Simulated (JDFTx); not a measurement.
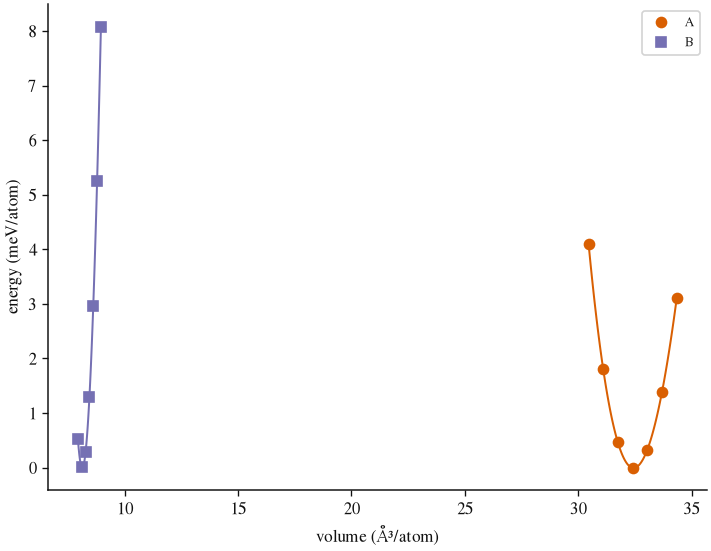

The figure compares two calculations of the energy against volume, each curve from its own zero. The first is for LiH, space group Fm-3m (No. 225).

The cell holds 2 atoms.

Calculation (JDFTx 1.7.0 (patched build)): plane-wave DFT, no spin polarisation; energies at scaled volumes of the given cell, shape and fractions fixed, counted from the fit's minimum, third-order Birch-Murnaghan fit. Level: r2SCAN.

- k mesh: 11×11×11
- occupations: Fermi–Dirac
- smearing width: 0.05 eV
- potentials: SG15 PBE 1.2
- wave cutoff: 1088 eV
- density cutoff: 8708 eV

In the second, Li is replaced by Cs on all its sites, which gives CsH in the same structure. The second calculation uses k mesh 7×7×7.

Q: Which of A and B is the second calculation, and what did the change do?

A: A. The equilibrium volume rises from 8.13 to 32.44 Å³/atom (+299 %) and the bulk modulus falls from 35.8 to 9.8 GPa (−73 %).

For both, limits of the calculation: metagga forces on grid.

V0 and the bulk modulus come from third-order Birch–Murnaghan fits.
